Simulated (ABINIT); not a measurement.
# Run report: Ti, geometry relaxation (part 1 of 2)

Ti (1 atom in the cell), computed with Kohn-Sham DFT of a periodic cell, PBEsol, PseudoDojo NC SR PBEsol v0.4 stringent, no spin polarisation (ABINIT 10.8.3).

The structure derives from an entry of the Crystallography Open Database.

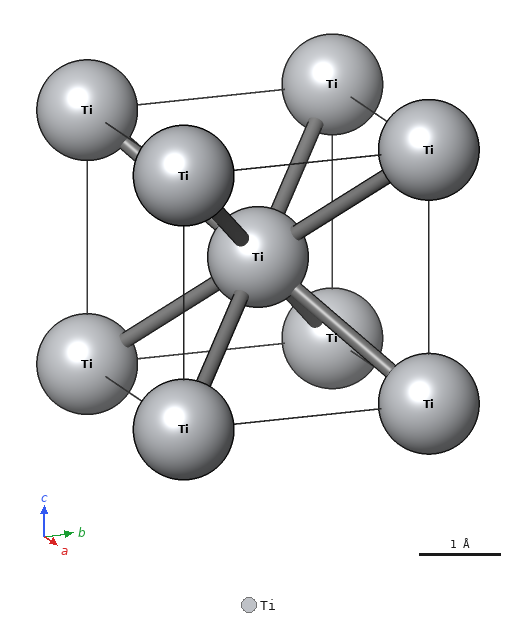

Figure 1. The input geometry (ball-and-stick view of the cell 2 times as large as that of the calculation, set on its symmetry axes, seen slightly off an axis). An atom can appear more than once, as a periodic image. Near neighbours in the periodic cell (some may lie outside the picture): Ti has 8 Ti at 2.84 Å.

### The input
```
# Pseudopotentials
pp_dirpath "./"
pseudos "Ti.upf"

# Structure
acell 3*1.0 Angstrom
rprim
    -1.6410000000     1.6410000000     1.6410000000
     1.6410000000    -1.6410000000     1.6410000000
     1.6410000000     1.6410000000    -1.6410000000
ntypat 1
znucl 22
natom 1
typat 1
chkprim 0
chksymtnons 0
tolsym 1.0e-6
xred
            0.0            0.0            0.0

# Plane-wave basis
ecut 42.0
ecutsm 0.5

# k points
kptopt 1
ngkpt 8 8 8
nshiftk 1
shiftk 0.0 0.0 0.0

# Exchange and correlation
ixc -116133

# Bands and occupations
nband 10
occopt 3
tsmear 0.05 eV

# SCF cycle
nstep 80
tolvrs 1.0e-12

# Output
iomode 3
prteig 0
prtebands 0
prtwf 0
prtden 0

# Relaxation
ionmov 2
optcell 2
ntime 50
tolmxf 2.0e-5
dilatmx 1.08
```

Launched with:
```bash
mpirun --bind-to none -np 4 abinit run.abi > log 2>&1
```

### What the program printed
```
.Version 10.8.3 of ABINIT
 Symmetries : space group Im -3 m (#229); Bravais cI (body-center cubic)
================================================================================
 Values of the parameters that define the memory need of the present run
     intxc =       0    ionmov =       2      iscf =       7    lmnmax =       6
     lnmax =       6     mgfft =      36  mpssoang =       3    mqgrid =    3001
     natom =       1  nloc_mem =       1    nspden =       1   nspinor =       1
    nsppol =       1      nsym =      48    n1xccc =    2501    ntypat =       1
    occopt =       3   xclevel =       2
       mpw =        1974          nfft =       46656          nkpt =          29
================================================================================
================================================================================

--------------------------------------------------------------------------------
------------- Echo of variables that govern the present computation ------------
--------------------------------------------------------------------------------
 -outvars: echo values of preprocessed input variables --------
            acell      1.8897261259E+00  1.8897261259E+00  1.8897261259E+00 Bohr
              amu      4.78800000E+01
          chkprim           0
      chksymtnons           0
          dilatmx      1.08000000E+00
             ecut      4.20000000E+01 Hartree
           ecutsm      5.00000000E-01 Hartree
           ionmov           2
              ixc     -116133
         kptrlatt        8    0    0      0    8    0      0    0    8
          kptrlen      4.29692786E+01
            natom           1
            nband          10
            ngfft          36      36      36
             nkpt          29
            nstep          80
             nsym          48
            ntime          50
           ntypat           1
           occopt           3
          optcell           2
           prtden           0
        prtebands           0
           prteig           0
            prtwf           0
            rprim     -1.6410000000E+00  1.6410000000E+00  1.6410000000E+00
                       1.6410000000E+00 -1.6410000000E+00  1.6410000000E+00
                       1.6410000000E+00  1.6410000000E+00 -1.6410000000E+00
          spgroup         229
           tolmxf      2.00000000E-05
           tolsym      1.00000000E-06
           tolvrs      1.00000000E-12
           tsmear      1.83746611E-03 Hartree
            typat      1
            znucl       22.00000

================================================================================

 chkinp: Checking input parameters for consistency.

================================================================================
== DATASET  1 ==================================================================

--- !DatasetInfo
iteration_state: {dtset: 1, }
dimensions: {natom: 1, nkpt: 29, mband: 10, nsppol: 1, nspinor: 1, nspden: 1, mpw: 1974, }
cutoff_energies: {ecut:  42.0, pawecutdg:  -1.0, }
electrons: {nelect:   1.20000000E+01, charge:   0.00000000E+00, occopt:   3.00000000E+00, tsmear:   1.83746611E-03, }
meta: {optdriver: 0, ionmov: 2, optcell: 2, iscf: 7, paral_kgb: 0, }
...

 Real(R)+Recip(G) space primitive vectors, cartesian coordinates (Bohr,Bohr^-1):
 R(1)= -3.1010406  3.1010406  3.1010406  G(1)=  0.0000000  0.1612362  0.1612362
 R(2)=  3.1010406 -3.1010406  3.1010406  G(2)=  0.1612362  0.0000000  0.1612362
 R(3)=  3.1010406  3.1010406 -3.1010406  G(3)=  0.1612362  0.1612362  0.0000000
 Unit cell volume ucvol=  1.1928404E+02 bohr^3
 Angles (23,13,12)=  1.09471221E+02  1.09471221E+02  1.09471221E+02 degrees

 getcut: wavevector=  0.0000  0.0000  0.0000  ngfft=  36  36  36
         ecut(hartree)=     48.989   => boxcut(ratio)=   2.12726

--- Pseudopotential description ------------------------------------------------
- pspini: atom type   1  psp file is ./Ti.upf
  22.00000  12.00000  180301                  znucl, zion, pspdat
12 -116133 2 -1 1586                          pspcod,pspxc,lmax,lloc,mmax
     nproj     2     2     2

   1.77230422E+02                                ecore*ucvol(ha*bohr**3)
--------------------------------------------------------------------------------

================================================================================

=== [ionmov= 2] Broyden-Fletcher-Goldfarb-Shanno method (forces)
================================================================================

--- Iteration: ( 1/50) Internal Cycle: (1/1)
--------------------------------------------------------------------------------

---SELF-CONSISTENT-FIELD CONVERGENCE--------------------------------------------

--- !BeginCycle
iteration_state: {dtset: 1, itime: 1, icycle: 1, }
solver: {iscf: 7, nstep: 80, nline: 4, wfoptalg: 0, }
tolerances: {tolvrs: 1.00E-12, }
...

     iter   Etot(hartree)      deltaE(h)  residm     vres2
 ETOT  1  -59.251865819825    -5.925E+01 2.994E-01 7.616E+01
 ETOT  2  -59.283779078305    -3.191E-02 9.796E-02 7.204E+01
 ETOT  3  -59.296441232769    -1.266E-02 4.908E-03 1.875E-01
 ETOT  4  -59.296478035776    -3.680E-05 1.238E-03 1.365E-02
 ETOT  5  -59.296480318163    -2.282E-06 4.729E-04 7.444E-06
 ETOT  6  -59.296480323122    -4.959E-09 2.336E-04 1.221E-08
 ETOT  7  -59.296480323172    -5.070E-11 8.248E-05 2.682E-09
 ETOT  8  -59.296480323173    -6.679E-13 4.557E-05 9.098E-11
 ETOT  9  -59.296480323173    -8.527E-14 1.676E-05 2.704E-13

 At SCF step    9       vres2   =  2.70E-13 < tolvrs=  1.00E-12 =>converged.

 Cartesian components of stress tensor (hartree/bohr^3)
  sigma(1 1)=  2.31345482E-04  sigma(3 2)=  0.00000000E+00
  sigma(2 2)=  2.31345482E-04  sigma(3 1)=  0.00000000E+00
  sigma(3 3)=  2.31345482E-04  sigma(2 1)=  0.00000000E+00

--- !ResultsGS
iteration_state: {dtset: 1, itime: 1, icycle: 1, }
comment   : Summary of ground state results
lattice_vectors:
- [ -3.1010406,   3.1010406,   3.1010406, ]
- [  3.1010406,  -3.1010406,   3.1010406, ]
- [  3.1010406,   3.1010406,  -3.1010406, ]
lattice_lengths: [   5.37116,    5.37116,    5.37116, ]
lattice_angles: [109.471, 109.471, 109.471, ] # degrees, (23, 13, 12)
lattice_volume:   1.1928404E+02
convergence: {deltae: -8.527E-14, res2:  2.704E-13, residm:  1.676E-05, diffor: null, }
etotal    :  -5.92964803E+01
entropy   :   0.00000000E+00
fermie    :   3.45070043E-01
cartesian_stress_tensor: # hartree/bohr^3
- [  2.31345482E-04,   0.00000000E+00,   0.00000000E+00, ]
- [  0.00000000E+00,   2.31345482E-04,   0.00000000E+00, ]
- [  0.00000000E+00,   0.00000000E+00,   2.31345482E-04, ]
pressure_GPa:  -6.8064E+00
xred      :
- [  0.0000E+00,   0.0000E+00,   0.0000E+00, Ti]
cartesian_forces: # hartree/bohr
- [ -0.00000000E+00,  -0.00000000E+00,  -0.00000000E+00, ]
force_length_stats: {min:   0.00000000E+00, max:   0.00000000E+00, mean:   0.00000000E+00, }
...

 Integrated electronic density in atomic spheres:
 ------------------------------------------------
 Atom  Sphere_radius  Integrated_density
    1        2.00000          9.53482427

---OUTPUT-----------------------------------------------------------------------

 Cartesian coordinates (xcart) [bohr]
  0.00000000000000E+00  0.00000000000000E+00  0.00000000000000E+00
 Reduced coordinates (xred)
  0.00000000000000E+00  0.00000000000000E+00  0.00000000000000E+00
 Cartesian forces (fcart) [Ha/bohr]; max,rms= 0.00000E+00 0.00000E+00 (free atoms)
 -0.00000000000000E+00 -0.00000000000000E+00 -0.00000000000000E+00
 Gradient of E wrt nuclear positions in reduced coordinates (gred)
  0.00000000000000E+00  0.00000000000000E+00 -0.00000000000000E+00
 Scale of Primitive Cell (acell) [bohr]
  1.88972612590778E+00  1.88972612590778E+00  1.88972612590778E+00
 Real space primitive translations (rprimd) [bohr]
 -3.10104057261467E+00  3.10104057261467E+00  3.10104057261467E+00
  3.10104057261467E+00 -3.10104057261467E+00  3.10104057261467E+00
  3.10104057261467E+00  3.10104057261467E+00 -3.10104057261467E+00
 Unitary Cell Volume (ucvol) [Bohr^3]=  1.19284039118270E+02
 Angles (23,13,12)= [degrees]
  1.09471220634491E+02  1.09471220634491E+02  1.09471220634491E+02
 Lengths [Bohr]
  5.37115982810109E+00  5.37115982810109E+00  5.37115982810109E+00
 Stress tensor in cartesian coordinates (strten) [Ha/bohr^3]
  2.31345481982276E-04  0.00000000000000E+00  0.00000000000000E+00
  0.00000000000000E+00  2.31345481982278E-04  0.00000000000000E+00
  0.00000000000000E+00  0.00000000000000E+00  2.31345481982278E-04
 Total energy (etotal) [Ha]= -5.92964803231732E+01

--- Iteration: ( 2/50) Internal Cycle: (1/1)
--------------------------------------------------------------------------------

---SELF-CONSISTENT-FIELD CONVERGENCE--------------------------------------------

--- !BeginCycle
iteration_state: {dtset: 1, itime: 2, icycle: 1, }
solver: {iscf: 7, nstep: 80, nline: 4, wfoptalg: 0, }
tolerances: {tolvrs: 1.00E-12, }
...

     iter   Etot(hartree)      deltaE(h)  residm     vres2
 ETOT  1  -59.289538308390    -5.929E+01 8.829E-04 4.592E+01
 ETOT  2  -59.291945770170    -2.407E-03 2.569E-05 2.906E+01
 ETOT  3  -59.296964032709    -5.018E-03 2.078E-04 1.724E-02
 ETOT  4  -59.296968624627    -4.592E-06 5.928E-06 1.170E-04
 ETOT  5  -59.296968645256    -2.063E-08 2.827E-07 7.463E-07
 ETOT  6  -59.296968645499    -2.422E-10 1.535E-07 1.450E-08
 ETOT  7  -59.296968645506    -7.503E-12 6.106E-08 3.811E-11
 ETOT  8  -59.296968645506    -4.050E-13 3.343E-08 7.801E-14

 At SCF step    8       vres2   =  7.80E-14 < tolvrs=  1.00E-12 =>converged.

 Cartesian components of stress tensor (hartree/bohr^3)
  sigma(1 1)=  1.63478959E-04  sigma(3 2)=  0.00000000E+00
  sigma(2 2)=  1.63478959E-04  sigma(3 1)=  0.00000000E+00
  sigma(3 3)=  1.63478959E-04  sigma(2 1)=  0.00000000E+00

--- !ResultsGS
iteration_state: {dtset: 1, itime: 2, icycle: 1, }
comment   : Summary of ground state results
lattice_vectors:
- [ -3.0795182,   3.0795182,   3.0795182, ]
- [  3.0795182,  -3.0795182,   3.0795182, ]
- [  3.0795182,   3.0795182,  -3.0795182, ]
lattice_lengths: [   5.33388,    5.33388,    5.33388, ]
lattice_angles: [109.471, 109.471, 109.471, ] # degrees, (23, 13, 12)
lattice_volume:   1.1681761E+02
convergence: {deltae: -4.050E-13, res2:  7.801E-14, residm:  3.343E-08, diffor: null, }
etotal    :  -5.92969686E+01
entropy   :   0.00000000E+00
fermie    :   3.54131040E-01
cartesian_stress_tensor: # hartree/bohr^3
- [  1.63478959E-04,   0.00000000E+00,   0.00000000E+00, ]
- [  0.00000000E+00,   1.63478959E-04,   0.00000000E+00, ]
- [  0.00000000E+00,   0.00000000E+00,   1.63478959E-04, ]
pressure_GPa:  -4.8097E+00
xred      :
- [  0.0000E+00,   0.0000E+00,   0.0000E+00, Ti]
cartesian_forces: # hartree/bohr
- [ -0.00000000E+00,  -0.00000000E+00,  -0.00000000E+00, ]
force_length_stats: {min:   0.00000000E+00, max:   0.00000000E+00, mean:   0.00000000E+00, }
...

 Integrated electronic density in atomic spheres:
 ------------------------------------------------
 Atom  Sphere_radius  Integrated_density
    1        2.00000          9.52205120

---OUTPUT-----------------------------------------------------------------------

 Cartesian coordinates (xcart) [bohr]
  0.00000000000000E+00  0.00000000000000E+00  0.00000000000000E+00
 Reduced coordinates (xred)
  0.00000000000000E+00  0.00000000000000E+00  0.00000000000000E+00
 Cartesian forces (fcart) [Ha/bohr]; max,rms= 0.00000E+00 0.00000E+00 (free atoms)
 -0.00000000000000E+00 -0.00000000000000E+00 -0.00000000000000E+00
 Gradient of E wrt nuclear positions in reduced coordinates (gred)
  0.00000000000000E+00  0.00000000000000E+00 -0.00000000000000E+00
 Scale of Primitive Cell (acell) [bohr]
  5.33388202132402E+00  5.33388202132402E+00  5.33388202132402E+00
 Real space primitive translations (rprimd) [bohr]
 -3.07951822083713E+00  3.07951822083713E+00  3.07951822083713E+00
  3.07951822083713E+00 -3.07951822083713E+00  3.07951822083713E+00
  3.07951822083713E+00  3.07951822083713E+00 -3.07951822083713E+00
 Unitary Cell Volume (ucvol) [Bohr^3]=  1.16817612380173E+02
 Angles (23,13,12)= [degrees]
  1.09471220634491E+02  1.09471220634491E+02  1.09471220634491E+02
 Lengths [Bohr]
  5.33388202132402E+00  5.33388202132402E+00  5.33388202132402E+00
 Stress tensor in cartesian coordinates (strten) [Ha/bohr^3]
  1.63478959298956E-04  0.00000000000000E+00  0.00000000000000E+00
  0.00000000000000E+00  1.63478959298960E-04  0.00000000000000E+00
  0.00000000000000E+00  0.00000000000000E+00  1.63478959298956E-04
 Total energy (etotal) [Ha]= -5.92969686455065E+01

 Difference of energy with previous step (new-old):
           Absolute (Ha)=-4.88322E-04
           Relative     =-8.23523E-06

--- Iteration: ( 3/50) Internal Cycle: (1/1)
--------------------------------------------------------------------------------

---SELF-CONSISTENT-FIELD CONVERGENCE--------------------------------------------

--- !BeginCycle
iteration_state: {dtset: 1, itime: 3, icycle: 1, }
solver: {iscf: 7, nstep: 80, nline: 4, wfoptalg: 0, }
tolerances: {tolvrs: 1.00E-12, }
...
```
